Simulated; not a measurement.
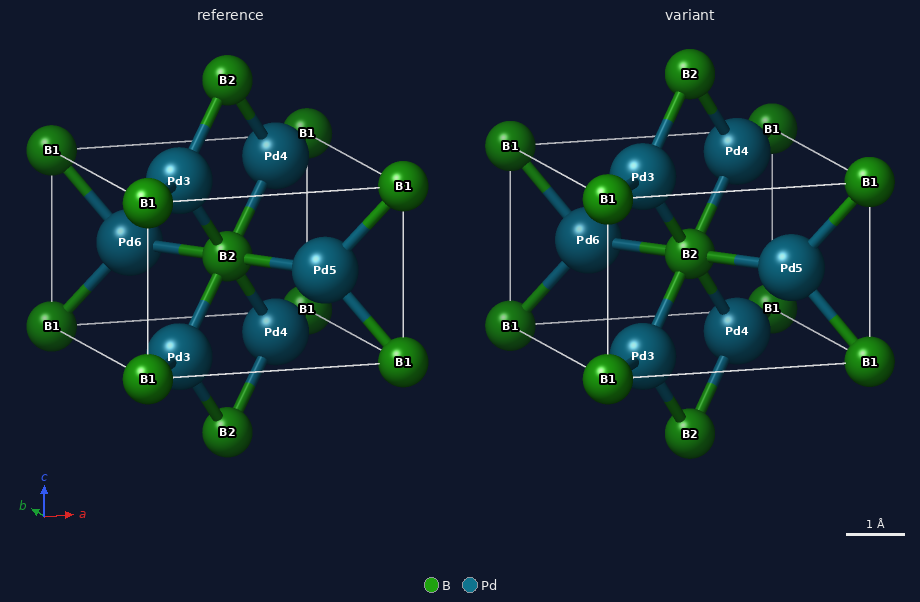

Left: a crystal of BPd2 (set up in Pnnm). Right: the same structure after one change, at the same scale. Style: ball-and-stick. Shown: the cell of the calculation, slightly off an axis.

Level of theory: DFT PBEsol, scalar-relativistic, plane waves, PAW. (plane-wave cutoff 420 eV; k-point mesh 8 × 8 × 12; occupations gaussian; smearing width 0.1 eV; no spin polarisation)

What was changed?

Answer. The volume is changed by +6.0 %. The cell's shape and the atoms are relaxed at that volume.

How do the computed properties respond?

Answer. Cell: a 4.701 → 4.817 Å (+2.5 %), b 5.081 → 5.147 Å (+1.3 %), c 3.117 → 3.183 Å (+2.1 %). Volume +6.0 %. The largest moves relative to the cell, 0.042 Å, are those of Pd3, Pd4, Pd5 and Pd6. Pd5 goes along [3 1 0]. B stays in place. Among the bonded contacts that change: B–Pd 2.116 → 2.161 Å, B–Pd 2.098 → 2.128 Å. The space group stays Pnnm (No. 58). The energy rises by 24.4 meV per atom. The pressure goes from 0.0 to −9.9 GPa. Both are metals.

Wall-clock times with 6 atoms in the input: PBEsol fixed-volume relaxation, 1.9 min; PBEsol cell relaxation, 2.8 min. They ran on one thread of Arm Neoverse V2. The times give a sense of scale, and aren't a controlled comparison. The hosts were shared with other jobs. The program was a development build.
